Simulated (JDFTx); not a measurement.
## Single-point calculation, with input and output: SnS₂ (part 2 of 2)

The same run, continued: SnS₂ (P-3m1, 3 atoms in the cell); Kohn-Sham DFT of a periodic cell, PBE0, PseudoDojo-SR-PBE-0.5-standard, no spin polarisation (JDFTx 1.7.0 (patched build)); cutoff 979.61 eV, 2×2×1 k-mesh, fermi-dirac of 0.05 eV. The structure derives from an entry of the Crystallography Open Database. The settings are looser than a standard set-up, so the numbers are not reference values.

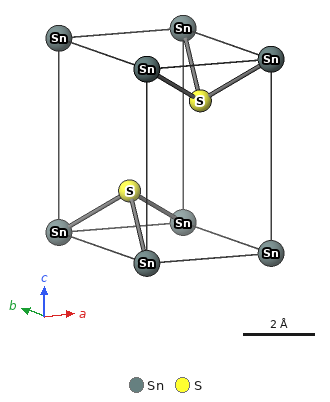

*The input geometry (ball-and-stick view of the cell of the calculation, seen at an oblique angle). An atom can appear more than once, as a periodic image.*

### What the program printed, continued
```
SCF: Cycle: 37   F: -87.168170393696585   dF: -1.137e-08   |Residual|: 7.243e-07   |deigs|: 1.610e-07
	FillingsUpdate:  mu: +0.277429987  nElectrons: 26.000000
SCF: Cycle: 38   F: -87.168170406741808   dF: -1.305e-08   |Residual|: 3.813e-07   |deigs|: 1.506e-07
SCF: Converged (|Delta E|<1.000000e-07 for 2 iters).

	FillingsUpdate:  mu: +0.277429987  nElectrons: 26.000000
VxxLoop: Iter:  0   F: -87.168170406741808   dF: -1.360e-01
Constructing ACE exchange operator ... done.

	FillingsUpdate:  mu: +0.276959508  nElectrons: 26.000000
SCF: Cycle:  0   F: -87.174938583898211   dF: -6.768e-03   |Residual|: 1.619e-02   |deigs|: 7.717e-03
	FillingsUpdate:  mu: +0.276957138  nElectrons: 26.000000
SCF: Cycle:  1   F: -87.174832842237549   dF: +1.057e-04   |Residual|: 1.739e-02   |deigs|: 1.932e-05
	FillingsUpdate:  mu: +0.276956917  nElectrons: 26.000000
[... 30 further cycles ...]
SCF: Cycle: 32   F: -87.175045024399950   dF: -3.512e-08   |Residual|: 7.357e-07   |deigs|: 5.880e-08
	FillingsUpdate:  mu: +0.276477600  nElectrons: 26.000000
SCF: Cycle: 33   F: -87.175045029102534   dF: -4.703e-09   |Residual|: 5.285e-07   |deigs|: 1.170e-07
SCF: Converged (|Delta E|<1.000000e-07 for 2 iters).

	FillingsUpdate:  mu: +0.276477600  nElectrons: 26.000000
VxxLoop: Iter:  1   F: -87.175045029102534   dF: -6.875e-03
Constructing ACE exchange operator ... done.

	FillingsUpdate:  mu: +0.276906598  nElectrons: 26.000000
SCF: Cycle:  0   F: -87.175124727390568   dF: -7.970e-05   |Residual|: 2.340e-03   |deigs|: 2.598e-04
	FillingsUpdate:  mu: +0.276906768  nElectrons: 26.000000
SCF: Cycle:  1   F: -87.175114871837437   dF: +9.856e-06   |Residual|: 2.488e-03   |deigs|: 9.712e-07
	FillingsUpdate:  mu: +0.276906783  nElectrons: 26.000000
[... 31 further cycles ...]
SCF: Cycle: 33   F: -87.175097723079134   dF: -7.387e-08   |Residual|: 5.444e-07   |deigs|: 1.476e-08
	FillingsUpdate:  mu: +0.276937872  nElectrons: 26.000000
SCF: Cycle: 34   F: -87.175097727059097   dF: -3.980e-09   |Residual|: 5.221e-07   |deigs|: 1.498e-08
SCF: Converged (|Delta E|<1.000000e-07 for 2 iters).

	FillingsUpdate:  mu: +0.276937872  nElectrons: 26.000000
VxxLoop: Iter:  2   F: -87.175097727059097   dF: -5.270e-05
Constructing ACE exchange operator ... done.

	FillingsUpdate:  mu: +0.277022858  nElectrons: 26.000000
SCF: Cycle:  0   F: -87.175126106788923   dF: -2.838e-05   |Residual|: 3.976e-04   |deigs|: 4.708e-05
	FillingsUpdate:  mu: +0.277022992  nElectrons: 26.000000
SCF: Cycle:  1   F: -87.175129121307236   dF: -3.015e-06   |Residual|: 4.193e-04   |deigs|: 4.614e-07
	FillingsUpdate:  mu: +0.277022999  nElectrons: 26.000000
[... 28 further cycles ...]
SCF: Cycle: 30   F: -87.175126246060415   dF: -3.010e-08   |Residual|: 3.126e-07   |deigs|: 4.168e-08
	FillingsUpdate:  mu: +0.277024334  nElectrons: 26.000000
SCF: Cycle: 31   F: -87.175126247548491   dF: -1.488e-09   |Residual|: 2.452e-07   |deigs|: 4.754e-09
SCF: Converged (|Delta E|<1.000000e-07 for 2 iters).

	FillingsUpdate:  mu: +0.277024334  nElectrons: 26.000000
VxxLoop: Iter:  3   F: -87.175126247548491   dF: -2.852e-05
Constructing ACE exchange operator ... done.

	FillingsUpdate:  mu: +0.277041923  nElectrons: 26.000000
SCF: Cycle:  0   F: -87.175137871681244   dF: -1.162e-05   |Residual|: 8.134e-05   |deigs|: 9.439e-06
	FillingsUpdate:  mu: +0.277041938  nElectrons: 26.000000
SCF: Cycle:  1   F: -87.175137985513487   dF: -1.138e-07   |Residual|: 8.246e-05   |deigs|: 1.042e-07
	FillingsUpdate:  mu: +0.277041940  nElectrons: 26.000000
[... 14 further cycles ...]
SCF: Cycle: 16   F: -87.175137139563461   dF: -3.457e-09   |Residual|: 2.208e-05   |deigs|: 6.067e-07
	FillingsUpdate:  mu: +0.277041817  nElectrons: 26.000000
SCF: Cycle: 17   F: -87.175137169598329   dF: -3.003e-08   |Residual|: 2.719e-05   |deigs|: 2.342e-06
SCF: Converged (|Delta E|<1.000000e-07 for 2 iters).

	FillingsUpdate:  mu: +0.277041817  nElectrons: 26.000000
VxxLoop: Iter:  4   F: -87.175137169598329   dF: -1.092e-05
Constructing ACE exchange operator ... done.

	FillingsUpdate:  mu: +0.277048427  nElectrons: 26.000000
SCF: Cycle:  0   F: -87.175141471509292   dF: -4.302e-06   |Residual|: 1.471e-05   |deigs|: 2.159e-06
	FillingsUpdate:  mu: +0.277046827  nElectrons: 26.000000
SCF: Cycle:  1   F: -87.175141432931355   dF: +3.858e-08   |Residual|: 9.885e-06   |deigs|: 4.021e-06
	FillingsUpdate:  mu: +0.277047188  nElectrons: 26.000000
[... 7 further cycles ...]
SCF: Cycle:  9   F: -87.175141284288813   dF: -3.539e-08   |Residual|: 5.196e-07   |deigs|: 2.609e-07
	FillingsUpdate:  mu: +0.277047148  nElectrons: 26.000000
SCF: Cycle: 10   F: -87.175141295850977   dF: -1.156e-08   |Residual|: 6.087e-07   |deigs|: 6.112e-08
SCF: Converged (|Delta E|<1.000000e-07 for 2 iters).

	FillingsUpdate:  mu: +0.277047148  nElectrons: 26.000000
VxxLoop: Iter:  5   F: -87.175141295850977   dF: -4.126e-06
Constructing ACE exchange operator ... done.

	FillingsUpdate:  mu: +0.277047933  nElectrons: 26.000000
SCF: Cycle:  0   F: -87.175142018830059   dF: -7.230e-07   |Residual|: 3.998e-06   |deigs|: 5.875e-07
	FillingsUpdate:  mu: +0.277047975  nElectrons: 26.000000
SCF: Cycle:  1   F: -87.175142017519107   dF: +1.311e-09   |Residual|: 4.094e-06   |deigs|: 9.191e-08
	FillingsUpdate:  mu: +0.277047994  nElectrons: 26.000000
[... 5 further cycles ...]
SCF: Cycle:  7   F: -87.175141921535044   dF: -8.754e-09   |Residual|: 4.894e-06   |deigs|: 3.028e-08
	FillingsUpdate:  mu: +0.277047996  nElectrons: 26.000000
SCF: Cycle:  8   F: -87.175141925162791   dF: -3.628e-09   |Residual|: 5.394e-06   |deigs|: 1.345e-08
SCF: Converged (|Delta E|<1.000000e-07 for 2 iters).

	FillingsUpdate:  mu: +0.277047996  nElectrons: 26.000000
VxxLoop: Iter:  6   F: -87.175141925162791   dF: -6.293e-07
Constructing ACE exchange operator ... done.

	FillingsUpdate:  mu: +0.277048290  nElectrons: 26.000000
SCF: Cycle:  0   F: -87.175142311701109   dF: -3.865e-07   |Residual|: 8.627e-07   |deigs|: 2.036e-07
	FillingsUpdate:  mu: +0.277048293  nElectrons: 26.000000
SCF: Cycle:  1   F: -87.175142304443369   dF: +7.258e-09   |Residual|: 1.194e-06   |deigs|: 5.220e-08
	FillingsUpdate:  mu: +0.277048309  nElectrons: 26.000000
[... 4 further cycles ...]
SCF: Cycle:  6   F: -87.175142261887657   dF: -3.895e-11   |Residual|: 9.778e-07   |deigs|: 1.112e-07
	FillingsUpdate:  mu: +0.277048282  nElectrons: 26.000000
SCF: Cycle:  7   F: -87.175142264639277   dF: -2.752e-09   |Residual|: 1.197e-06   |deigs|: 4.027e-08
SCF: Converged (|Delta E|<1.000000e-07 for 2 iters).

	FillingsUpdate:  mu: +0.277048282  nElectrons: 26.000000
VxxLoop: Iter:  7   F: -87.175142264639277   dF: -3.395e-07
Constructing ACE exchange operator ... done.

	FillingsUpdate:  mu: +0.277048420  nElectrons: 26.000000
SCF: Cycle:  0   F: -87.175142316297595   dF: -5.166e-08   |Residual|: 5.294e-07   |deigs|: 5.521e-08
	FillingsUpdate:  mu: +0.277048387  nElectrons: 26.000000
SCF: Cycle:  1   F: -87.175142336861782   dF: -2.056e-08   |Residual|: 6.142e-07   |deigs|: 3.448e-07
SCF: Converged (|Delta E|<1.000000e-07 for 2 iters).

	FillingsUpdate:  mu: +0.277048387  nElectrons: 26.000000
VxxLoop: Iter:  8   F: -87.175142336861782   dF: -7.222e-08
Setting wave functions to eigenvectors of Hamiltonian
Converging empty states (this may take a while): |deigs|: 3.298e-08
Computing exact exchange ... done.

# Stress tensor in Cartesian coordinates [Eh/a0^3]:
[ -0.000258392            0            0  ]
[            0 -0.000258392            0  ]
[            0            0  8.96903e-05  ]

# Ionic positions in lattice coordinates:
ion Sn   0.000000000000000   0.000000000000000   0.000000000000000 1
ion S   0.666666666666667   0.333333333333333   0.750000000000000 1
ion S   0.333333333333333   0.666666666666667   0.250000000000000 1

# Forces in Cartesian coordinates:
force Sn   0.000000000000000   0.000000000000000  -0.000000000000000 1
force S   0.000000000000000   0.000000000000000  -0.009378171650248 1
force S  -0.000000000000000  -0.000000000000000   0.009378171650249 1

# Energy components:
   Eewald =      -58.7863436934000205
       EH =       27.8355434958131873
     Eloc =      -76.7349536605733817
      Enl =      -19.1535173398731970
      Exc =      -21.6751727835536769
 Exc_core =        9.5805166201125047
      EXX =       -2.5796038690777157
       KE =       54.3383888936904924
-------------------------------------
     Etot =      -87.1751423368617822
       TS =        0.0000000000000009
-------------------------------------
        F =      -87.1751423368617822

IonicMinimize: Iter:   0  F: -87.175142336861782  |grad|_K:  4.421e-03
IonicMinimize: None of the convergence criteria satisfied after 0 iterations.

#--- Lowdin population analysis ---
# oxidation-state Sn +0.902
# oxidation-state S -0.375 -0.375

Dumping 'run.eigStats' ...
	eMin: -0.574240 at state 1 ( [ +0.000000 +0.500000 +0.000000 ] spin 0 )
	HOMO: +0.218222 at state 0 ( [ +0.000000 +0.000000 +0.000000 ] spin 0 )
	mu  : +0.277048
	LUMO: +0.337247 at state 1 ( [ +0.000000 +0.500000 +0.000000 ] spin 0 )
	eMax: +0.674475 at state 1 ( [ +0.000000 +0.500000 +0.000000 ] spin 0 )
	HOMO-LUMO gap: +0.119025
	Optical gap  : +0.131454 at state 1 ( [ +0.000000 +0.500000 +0.000000 ] spin 0 )
Done!
```

This output came from the following input.

### The input
```
lattice \
    6.8767133675    -3.4383566838     0.0000000000 \
    0.0000000000     5.9554084709     0.0000000000 \
    0.0000000000     0.0000000000    11.0889128993
coords-type Lattice
ion Sn     0.0000000000     0.0000000000     0.0000000000 1
ion S      0.6666666667     0.3333333333     0.7500000000 1
ion S      0.3333333333     0.6666666667     0.2500000000 1

ion-species pseudo/Sn.upf
ion-species pseudo/S.upf
elec-cutoff 36 288
elec-ex-corr hyb-PBE0
kpoint-folding 2 2 1
elec-smearing Fermi 0.0018374661
elec-n-bands 19
electronic-SCF nIterations 100 energyDiffThreshold 1e-07
electronic-minimize nIterations 30 energyDiffThreshold 1e-7
converge-empty-states yes
forces-output-coords Cartesian

dump-name run.$VAR
dump End Ecomponents EigStats BandEigs Kpoints Forces Stress
```

Run as:
```bash
jdftx -c 1 -i SnS2.in -o SnS2.out
```

### Key numbers

```csv
quantity,value
outcome,converged
space group (tolerance 0.01 Å),P-3m1 (164)
electrons treated,26
free energy,−2372.1565 eV
gap on the k-point mesh,3.24 eV
pressure,4.19 GPa
largest force (length of the vector),0.482 eV/Å
hardware,"1 thread of Arm Neoverse V1, 24 GiB of memory available, shared host"
```

The settings depart from the standard set-up of this series, which can bear on the numbers. Points of doubt noted for this run: coarse mesh. So coarse a mesh can miss the band edges, so the true gap of this method can be much smaller, or zero.
